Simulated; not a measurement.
# Geometry relaxation, with input and output: Mg₈HO₈ (charge +1) (part 1 of 2)

- system: Mg₈HO₈ (defect cell, 17 atoms in the cell, total charge +1)
- method: DFT PBE, scalar-relativistic, plane waves, PAW, PAW set soft_1, no spin polarisation

The structure derives from an entry of the Crystallography Open Database. It belongs to a series of runs on one base structure; here: end point B relaxed. Figures and captions count atoms from 1; the log counts them from 0 in places.

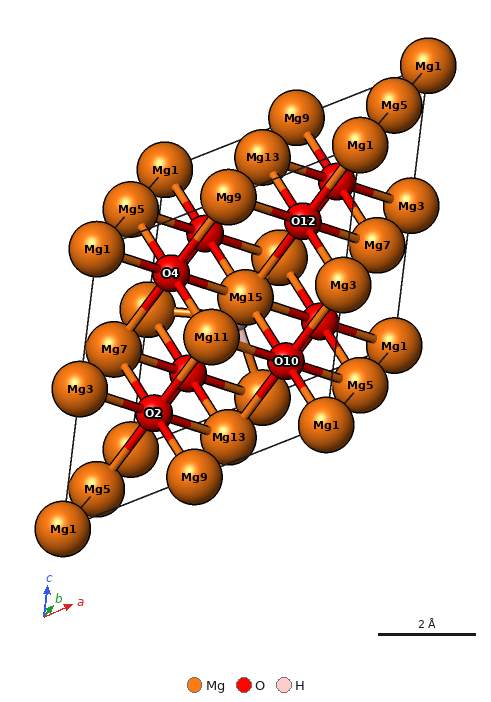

The structure as given in the input (ball-and-stick view of the cell of the calculation, seen slightly off an axis; atoms are numbered from 1 in the order of the input). An atom can appear more than once, as a periodic image.

**Key numbers**

```tsv
quantity	value
outcome	converged
electrons treated	128
free energy	−19977.4307 eV
Fermi energy	10.229 eV
gap on the k-point mesh	4.21 eV
final volume	150.32 Å³
largest force (length of the vector) at the end	0.003 eV/Å
hardware	2 threads of Arm Neoverse V1, 24 GiB of memory available, shared host
wall time	98 s (CPU time 3.2 min)
peak memory	0.52 GiB
```

The cell is charged and computed with a neutralising background, so its energy and pressure depend on the cell and aren't those of a real crystal.

**Input file**
```yaml
crystal:
  lattice:
    - [0.0, 4.2202, 4.2202]
    - [4.2202, 0.0, 4.2202]
    - [4.2202, 4.2202, 0.0]
  atoms:
    - { symbol: Mg, position: [0.0, 0.0, 0.0] }
    - { symbol: O, position: [0.25, 0.25, 0.25] }
    - { symbol: Mg, position: [0.0, 0.0, 0.5] }
    - { symbol: O, position: [0.25, 0.25, 0.75] }
    - { symbol: Mg, position: [0.0, 0.5, 0.0] }
    - { symbol: O, position: [0.25, 0.75, 0.25] }
    - { symbol: Mg, position: [0.0, 0.5, 0.5] }
    - { symbol: O, position: [0.25, 0.75, 0.75] }
    - { symbol: Mg, position: [0.5, 0.0, 0.0] }
    - { symbol: O, position: [0.75, 0.25, 0.25] }
    - { symbol: Mg, position: [0.5, 0.0, 0.5] }
    - { symbol: O, position: [0.75, 0.25, 0.75] }
    - { symbol: Mg, position: [0.5, 0.5, 0.0] }
    - { symbol: O, position: [0.75, 0.75, 0.25] }
    - { symbol: Mg, position: [0.5, 0.5, 0.5] }
    - { symbol: O, position: [0.75, 0.75, 0.75] }
    - { symbol: H, position: [0.38487572, -0.12487621, 0.3664858] }
total_charge: 1
basis:
  ecutwfc: 420.0
kpoints:
  mp_grid: { grid: [3, 3, 3] }
hamiltonian:
  xc: pbe
  pseudopotentials: { kind: paw, paw: { folder: soft_1 } }
scf:
  occupations: { method: gaussian, width: 0.02 }
  lower_state_search: "off"
relax:
  f_tol: 0.03
  max_steps: 60
  adjacent_minimum: "off"
output:
  write_density: true
  write_potential: true
  elf: true
  volumetric_format: npy
```

Command:
```bash
dft run input.yaml --threads 2 --pin off --max-ram 5120MiB --backend cpu --events-out ev --progress --plain --runs-dir out
```

**Output**
```
Engine: dft, aarch64-unknown-linux-gnu
Pseudopotentials: kind: paw
Pseudopotential: Mg, paw, valence charge 10, recommended cutoff 420 eV (normal), [file]
Pseudopotential: O, paw, valence charge 6, recommended cutoff 420 eV (normal), [file]
Pseudopotential: H, paw, valence charge 1, recommended cutoff 420 eV (normal), [file]
Functional definition: PBE
  parameter kappa = 0.804
  parameter beta = 0.06672455060314922
  exchange = pbe_x(kappa = kappa, mu = beta*pi^2/3)
  correlation = pbe_c(beta = beta)
Crystal: 17 atoms, lattice volume = 150.324 Å³
Basis set: ecut = 420 eV, 2891 PW (Γ), exchange–correlation on 80×80×80 points (8 copies of the dense FFT grid, shifted against one another)
Bands: 81, of which v1, the nominal top of the filled ones, is band 64 counted from 1 (63 counted from 0)
Symmetry: 1 space group operations
Space group: P1 (ITA 1), of the structure as read, at distance tolerance 5.3e-5 Å
k-points: 14 of 27 (time reversal used)
Non-local potential: Mg, projectors of the file, l = 0: 3, l = 1: 2, l = 2: 1
Non-local potential: O, projectors of the file, l = 0: 2, l = 1: 2, l = 2: 1
Non-local potential: H, projectors of the file, l = 0: 2, l = 1: 1
PAW form: soft (Blöchl's): semilocal exchange-correlation on the pseudo side does not see the compensation charge
PAW one-centre angular grid: Mg, 110 points (default); XC on 64 Gauss nodes
PAW one-centre angular grid: O, 110 points (default); XC on 64 Gauss nodes
PAW one-centre angular grid: H, 110 points (default); XC on 64 Gauss nodes
Initial density: superposition of atomic densities (chi_scale 0.1, normalization cell, long waves kept (reshape's long-wave potential 0.00 eV rms))
Initial wavefunctions: pseudopotential atomic-orbital guess
Functional: x = pbe(κ = 0.804, μ = 0.2195149727645171), c = pbe(β = 0.06672455060314922)
SCF iter   1: F=—  HF=-19976.406621 eV  |F-HF|=—  |Δ(HF+E_count)|=         —  Δρ=9.11e-2  dr2=7.21e0  ethr=3.10e-3  ⟨swp⟩=6.0  Hψ=4818  notcnv=0  defer=9
preconditioner: auto → Resta (q_TF=auto, 2.656 Å⁻¹)  ε∞=3.4  [insulator: Δε(μ)=1.709 eV  Ē_g=15.544 eV  σ=0.020 eV  W_gap=1.00  n_scr=58 (ndim 8)  ℏωp=24.2 eV  f_vac=0.000  D(μ)=0.00/eV (n_scr^D=0)  ε∞_Penn≈3.4]
SCF iter   2: F=—  HF=-19975.311663 eV  |F-HF|=—  |Δ(HF+E_count)|=    1.09e0  Δρ=4.54e-2  dr2=2.17e0  ethr=3.10e-3  ⟨swp⟩=2.0  Hψ=2167  notcnv=0  defer=171
SCF iter   3: F=—  HF=-19975.399630 eV  |F-HF|=—  |Δ(HF+E_count)|=   8.80e-2  Δρ=8.30e-3  dr2=1.17e-1  ethr=1.69e-3  ⟨swp⟩=2.6  Hψ=1803  notcnv=0  defer=171
SCF iter   4: F=—  HF=-19975.412138 eV  |F-HF|=—  |Δ(HF+E_count)|=   1.25e-2  Δρ=1.67e-3  dr2=5.20e-3  ethr=9.15e-5  ⟨swp⟩=2.4  Hψ=2029  notcnv=0  defer=171
SCF iter   5: F=—  HF=-19975.412170 eV  |F-HF|=—  |Δ(HF+E_count)|=   3.18e-5  Δρ=3.23e-4  dr2=1.93e-4  ethr=4.06e-6  ⟨swp⟩=2.3  Hψ=1534  notcnv=0  defer=171
SCF iter   6: F=-19975.412136 eV  HF=-19975.412144 eV  |F-HF|=8.07e-6  |Δ(HF+E_count)|=   2.61e-5  Δρ=9.40e-5  dr2=1.18e-5  ethr=1.76e-8  ⟨swp⟩=8.4  Hψ=8924  notcnv=0
SCF 1 converged in 6 iterations: F = -19975.412136 eV  dr2 = 1.18e-5
  greatest PAW one-centre occupation: 1.000 electrons in one spin orbital (limit 2), on the Mg atom at site 8 (counted from 0), in its partial waves of l = 0
relax step   1: F+E_penalty+E_count = -19975.41213571 eV  Δ(F+E_penalty+E_count) = +0.000e0 eV  max|allowed force component| = 1.628e0 eV/Å  Δτ_max = 0.0000 Å  (6 SCF iters, dr2 threshold 2.25e-5 eV, accepted)
Initial density: handed on by an earlier stage of this run
Initial wavefunctions: those handed on with the density
iter 1 solved again at ethr=1.29e-4 eV; its pass at ethr=3.10e-3 eV (dr2=1.65e-1 eV) is discarded
SCF iter   1: F=—  HF=-19976.050802 eV  |F-HF|=—  |Δ(HF+E_count)|=         —  Δρ=1.36e-2  dr2=1.65e-1  ethr=1.29e-4  ⟨swp⟩=1.8  Hψ=3659  notcnv=0  defer=151
preconditioner: auto → Resta (q_TF=auto, 2.656 Å⁻¹)  ε∞=3.4  [insulator: Δε(μ)=2.290 eV  Ē_g=15.756 eV  σ=0.020 eV  W_gap=1.00  n_scr=58 (ndim 8)  ℏωp=24.2 eV  f_vac=0.000  D(μ)=0.00/eV (n_scr^D=0)  ε∞_Penn≈3.4]
SCF iter   2: F=—  HF=-19976.027886 eV  |F-HF|=—  |Δ(HF+E_count)|=   2.29e-2  Δρ=7.22e-3  dr2=4.74e-2  ethr=1.29e-4  ⟨swp⟩=2.0  Hψ=1070  notcnv=0  defer=151
SCF iter   3: F=—  HF=-19976.022212 eV  |F-HF|=—  |Δ(HF+E_count)|=   5.67e-3  Δρ=5.98e-4  dr2=3.60e-4  ethr=3.71e-5  ⟨swp⟩=2.9  Hψ=1875  notcnv=0  defer=151
SCF iter   4: F=—  HF=-19976.022277 eV  |F-HF|=—  |Δ(HF+E_count)|=   6.53e-5  Δρ=1.01e-4  dr2=2.71e-5  ethr=2.82e-7  ⟨swp⟩=2.0  Hψ=1912  notcnv=0  defer=151
iter 5 did not close the SCF: its close was put off for the readings that it lacked (scf_convergence_deferred on its scf_iter line)
SCF iter   5: F=-19976.022265 eV  HF=-19976.022268 eV  |F-HF|=2.41e-6  |Δ(HF+E_count)|=   9.92e-6  Δρ=3.19e-5  dr2=3.39e-6  ethr=2.12e-8  ⟨swp⟩=2.0  Hψ=1837  notcnv=0  defer=151
SCF iter   6: F=-19976.022266 eV  HF=-19976.022266 eV  |F-HF|=1.62e-7  |Δ(HF+E_count)|=   1.20e-6  Δρ=1.06e-5  dr2=3.05e-7  ethr=2.65e-9  ⟨swp⟩=6.0  Hψ=7493  notcnv=0
SCF 2 converged in 6 iterations: F = -19976.022266 eV  dr2 = 3.05e-7
relax step   2: F+E_penalty+E_count = -19976.02226618 eV  Δ(F+E_penalty+E_count) = -6.101e-1 eV  max|allowed force component| = 4.315e-1 eV/Å  Δτ_max = 0.0802 Å  (6 SCF iters, dr2 threshold 1.00e-4 eV, accepted)
SCF iter   1: F=—  HF=-19976.105528 eV  |F-HF|=—  |Δ(HF+E_count)|=         —  Δρ=5.80e-3  dr2=2.51e-2  ethr=3.08e-4  ⟨swp⟩=5.0  Hψ=2336  notcnv=0  defer=160
preconditioner: auto → Resta (q_TF=auto, 2.656 Å⁻¹)  ε∞=3.4  [insulator: Δε(μ)=2.652 eV  Ē_g=15.744 eV  σ=0.020 eV  W_gap=1.00  n_scr=58 (ndim 8)  ℏωp=24.2 eV  f_vac=0.000  D(μ)=0.00/eV (n_scr^D=0)  ε∞_Penn≈3.4]
SCF iter   2: F=—  HF=-19976.102652 eV  |F-HF|=—  |Δ(HF+E_count)|=   2.88e-3  Δρ=3.06e-3  dr2=7.48e-3  ethr=1.96e-5  ⟨swp⟩=2.1  Hψ=1400  notcnv=0  defer=157
SCF iter   3: F=—  HF=-19976.102006 eV  |F-HF|=—  |Δ(HF+E_count)|=   6.46e-4  Δρ=2.64e-4  dr2=1.15e-4  ethr=5.84e-6  ⟨swp⟩=2.0  Hψ=1674  notcnv=0  defer=157
iter 4 did not close the SCF: its close was put off for the readings that it lacked (scf_convergence_deferred on its scf_iter line)
SCF iter   4: F=-19976.101989 eV  HF=-19976.101995 eV  |F-HF|=6.42e-6  |Δ(HF+E_count)|=   1.03e-5  Δρ=6.37e-5  dr2=9.81e-6  ethr=8.99e-8  ⟨swp⟩=2.0  Hψ=1582  notcnv=0  defer=157
iter 5 did not close the SCF: its close was put off for the readings that it lacked (scf_convergence_deferred on its scf_iter line)
SCF iter   5: F=-19976.101992 eV  HF=-19976.101993 eV  |F-HF|=4.56e-7  |Δ(HF+E_count)|=   2.81e-6  Δρ=1.65e-5  dr2=6.57e-7  ethr=7.66e-9  ⟨swp⟩=2.0  Hψ=1761  notcnv=0  defer=157
SCF iter   6: F=-19976.101992 eV  HF=-19976.101992 eV  |F-HF|=2.69e-8  |Δ(HF+E_count)|=   1.74e-7  Δρ=5.17e-6  dr2=4.20e-8  ethr=5.13e-10  ⟨swp⟩=6.0  Hψ=7204  notcnv=0
SCF 3 converged in 6 iterations: F = -19976.101992 eV  dr2 = 4.20e-8
[...]
relax step   3: F+E_penalty+E_count = -19976.10199246 eV  Δ(F+E_penalty+E_count) = -7.973e-2 eV  max|allowed force component| = 2.113e-1 eV/Å  Δτ_max = 0.0383 Å  (6 SCF iters, dr2 threshold 1.16e-5 eV, accepted)
preconditioner: auto → Resta (q_TF=auto, 2.656 Å⁻¹)  ε∞=3.4  [insulator: Δε(μ)=2.722 eV  Ē_g=15.739 eV  σ=0.020 eV  W_gap=1.00  n_scr=58 (ndim 8)  ℏωp=24.2 eV  f_vac=0.000  D(μ)=0.00/eV (n_scr^D=0)  ε∞_Penn≈3.4]
relax step   4: F+E_penalty+E_count = -19976.12930933 eV  Δ(F+E_penalty+E_count) = -2.732e-2 eV  max|allowed force component| = 3.641e-1 eV/Å  Δτ_max = 0.0415 Å  (6 SCF iters, dr2 threshold 3.14e-6 eV, accepted)
preconditioner: auto → Resta (q_TF=auto, 2.656 Å⁻¹)  ε∞=3.4  [insulator: Δε(μ)=3.251 eV  Ē_g=15.773 eV  σ=0.020 eV  W_gap=1.00  n_scr=58 (ndim 8)  ℏωp=24.2 eV  f_vac=0.000  D(μ)=0.00/eV (n_scr^D=0)  ε∞_Penn≈3.4]
relax step   5: F+E_penalty+E_count = -19976.32407834 eV  Δ(F+E_penalty+E_count) = -1.948e-1 eV  max|allowed force component| = 9.540e-1 eV/Å  Δτ_max = 0.1240 Å  (6 SCF iters, dr2 threshold 3.18e-5 eV, accepted)
preconditioner: auto → Resta (q_TF=auto, 2.656 Å⁻¹)  ε∞=3.3  [insulator: Δε(μ)=3.712 eV  Ē_g=15.862 eV  σ=0.020 eV  W_gap=1.00  n_scr=58 (ndim 8)  ℏωp=24.2 eV  f_vac=0.000  D(μ)=0.00/eV (n_scr^D=0)  ε∞_Penn≈3.3]
relax step   6: F+E_penalty+E_count = -19976.78632522 eV  Δ(F+E_penalty+E_count) = -4.622e-1 eV  max|allowed force component| = 1.647e0 eV/Å  Δτ_max = 0.1694 Å  (6 SCF iters, dr2 threshold 1.00e-4 eV, accepted)
preconditioner: auto → Resta (q_TF=auto, 2.656 Å⁻¹)  ε∞=3.3  [insulator: Δε(μ)=4.103 eV  Ē_g=15.987 eV  σ=0.020 eV  W_gap=1.00  n_scr=58 (ndim 8)  ℏωp=24.2 eV  f_vac=0.000  D(μ)=0.00/eV (n_scr^D=0)  ε∞_Penn≈3.3]
  Residual-converged pass: ⟨swp⟩=1.1  Hψ=1192  notcnv=0  max |occ|·‖R‖ = 7.0e-9 eV (tolerance 1.0e-8 eV)  dr2=4.99e-7  dr2_onsite=2.54e-8  max |Δocc| = 0.0e0
relax step   7: F+E_penalty+E_count = -19977.27683883 eV  Δ(F+E_penalty+E_count) = -4.905e-1 eV  max|allowed force component| = 1.274e0 eV/Å  Δτ_max = 0.2000 Å  (6 SCF iters, dr2 threshold 1.00e-4 eV, accepted)
preconditioner: auto → Resta (q_TF=auto, 2.656 Å⁻¹)  ε∞=3.3  [insulator: Δε(μ)=4.275 eV  Ē_g=16.080 eV  σ=0.020 eV  W_gap=1.00  n_scr=58 (ndim 8)  ℏωp=24.2 eV  f_vac=0.000  D(μ)=0.00/eV (n_scr^D=0)  ε∞_Penn≈3.3]
relax step   8: F+E_penalty+E_count = -19977.42150294 eV  Δ(F+E_penalty+E_count) = -1.447e-1 eV  max|allowed force component| = 5.074e-1 eV/Å  Δτ_max = 0.2000 Å  (6 SCF iters, dr2 threshold 1.00e-4 eV, accepted)
preconditioner: auto → Resta (q_TF=auto, 2.656 Å⁻¹)  ε∞=3.3  [insulator: Δε(μ)=4.228 eV  Ē_g=16.044 eV  σ=0.020 eV  W_gap=1.00  n_scr=58 (ndim 8)  ℏωp=24.2 eV  f_vac=0.000  D(μ)=0.00/eV (n_scr^D=0)  ε∞_Penn≈3.3]
relax step   9: F+E_penalty+E_count = -19977.43054968 eV  Δ(F+E_penalty+E_count) = -9.047e-3 eV  max|allowed force component| = 3.055e-2 eV/Å  Δτ_max = 0.0306 Å  (6 SCF iters, dr2 threshold 4.08e-5 eV, accepted)
preconditioner: auto → Resta (q_TF=auto, 2.656 Å⁻¹)  ε∞=3.3  [insulator: Δε(μ)=4.215 eV  Ē_g=16.045 eV  σ=0.020 eV  W_gap=1.00  n_scr=58 (ndim 8)  ℏωp=24.2 eV  f_vac=0.000  D(μ)=0.00/eV (n_scr^D=0)  ε∞_Penn≈3.3]
relax step  10: F+E_penalty+E_count = -19977.43054968 eV  Δ(F+E_penalty+E_count) = -1.448e-9 eV  max|allowed force component| = 3.056e-2 eV/Å  Δτ_max = 0.0000 Å  (7 SCF iters, accepted)
preconditioner: auto → Resta (q_TF=auto, 2.656 Å⁻¹)  ε∞=3.3  [insulator: Δε(μ)=4.212 eV  Ē_g=16.045 eV  σ=0.020 eV  W_gap=1.00  n_scr=58 (ndim 8)  ℏωp=24.2 eV  f_vac=0.000  D(μ)=0.00/eV (n_scr^D=0)  ε∞_Penn≈3.3]
relax step  11: F+E_penalty+E_count = -19977.43071902 eV  Δ(F+E_penalty+E_count) = -1.693e-4 eV  max|allowed force component| = 2.696e-3 eV/Å  Δτ_max = 0.0029 Å  (6 SCF iters, accepted)
```

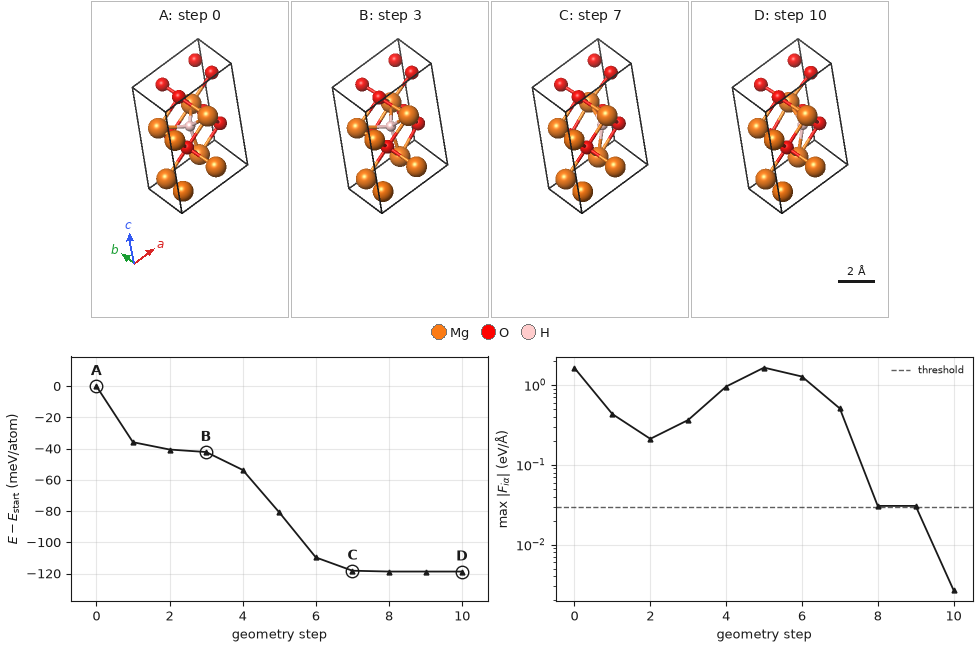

Frames of the relaxation (ball-and-stick view of the cell of the calculation (origin shifted), seen slightly off an axis) above the curves, on which the letters mark them (the first geometry is step 0 here and step 1 in the log).

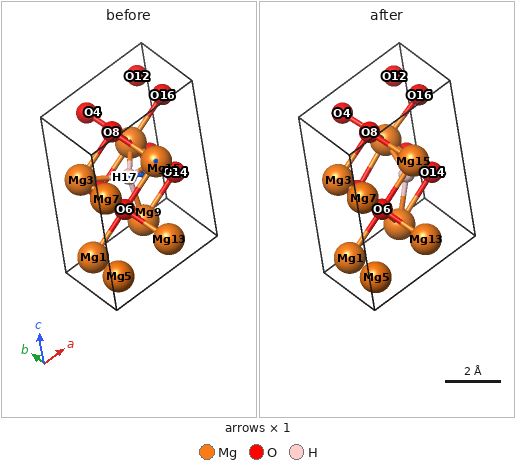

Before (left) and after (right) the relaxation, at one scale (ball-and-stick view of the cell of the calculation (origin shifted), seen slightly off an axis). The blue arrows give the displacements, at true length. Over 10 geometry steps the energy falls by 119 meV per atom. Largest force component: 1.6 eV/Å at the start, 0.0027 eV/Å at the end. The atom that moves furthest is H17 (0.76 Å). By element the largest moves are H 0.76 Å, Mg 0.17 Å, O 0.09 Å. The cell doesn't change. Distances before and after: O14–H17 1.779 → 0.983 Å, Mg3–H17 1.876 → 2.649 Å, Mg11–O14 2.110 → 2.253 Å, O4–Mg11 2.110 → 1.999 Å. New near contacts form: O14–H17 (1.78 → 0.98 Å). Near contacts open: Mg3–H17 (1.88 → 2.65 Å). Among the angles that change: Mg9–O6–Mg15 90.0° → 98.6°, Mg11–H17–Mg15 109.7° → 117.9°, Mg9–O16–Mg11 90.0° → 82.7°. (Atoms are counted from 1 in the order of the input.)

```
NSCF: frozen V_eff on 14 k-points
the band table was solved once a step of the walk had ended and its energy, with any forces and stress, was formed, with the checks that follow a solve (5432 applications of the Hamiltonian). They found nothing against the state; the energy, forces and stress were not computed again (output.eigenvalues in the input reference)
Free energy (F): -19977.430719 eV
Harris-Foulkes:  -19977.430719 eV  (|F-HF|=8.73e-11)
Internal energy: -19977.430719 eV  (E = F + TS)
E sigma→0 (E₀):  -19977.430719 eV
Fermi energy:    10.229471 eV
--- Per-component energies (eV) ---
[...]
  E_band       = -2353.567677
  E_kinetic    = 1952.658654
  E_local      = -13601.113269  (includes V_loc(G=0)·N_el)
  E_nonlocal   = 1974.368976
  E_hartree    = 4520.797263
  E_xc         = -806.012761
  E_vxc        = -1032.573300  (∫ρ·V_xc dr)
  E_paw        = -3707.598145  (= ΣΔE_a)
  E_vpaw       = -688.507876  (= ΣTr[D̂ρ^β])
  E_aug_tail   = 0.004422  (compensation charges beyond the density's cutoff)
  E_ewald      = -10310.535860
  E_smearing   = -0.000000  (= −TS)
  E_closure    = -0.000000  (closes the sum)
  E_deformation_potential = 18.378844  (in the stress; not in F)
  Σ components = -19977.430719   (vs F -19977.430719, Δ=0.00e0)
--- Forces (eV/Å), atoms counted from 1 ---
  atom   1  Mg    -0.00031772     0.00022236    -0.00269561
  atom   2  O     -0.00016773    -0.00052190     0.00051732
  atom   3  Mg     0.00103940    -0.00130074    -0.00091652
  atom   4  O     -0.00017889     0.00067613    -0.00005063
  atom   5  Mg     0.00250163     0.00024042     0.00036944
  atom   6  O     -0.00044118    -0.00066005     0.00030750
  atom   7  Mg    -0.00034220    -0.00207762     0.00037443
  atom   8  O      0.00026346     0.00026000     0.00001483
  atom   9  Mg    -0.00156015    -0.00015604     0.00177325
  atom  10  O      0.00069483     0.00026544    -0.00074251
  atom  11  Mg     0.00075070     0.00150737     0.00211946
  atom  12  O     -0.00050415    -0.00052160    -0.00065736
  atom  13  Mg    -0.00004741     0.00051125    -0.00016607
  atom  14  O     -0.00111319     0.00129071     0.00105853
  atom  15  Mg    -0.00205135     0.00165463    -0.00097604
  atom  16  O      0.00057384    -0.00048501     0.00060502
  atom  17  H      0.00090136    -0.00090816    -0.00093551
  max |Σ_I F_I| component: 2.83e-6 eV/Å
--- Band table (eV; the first three rows and the last of 14) ---
```
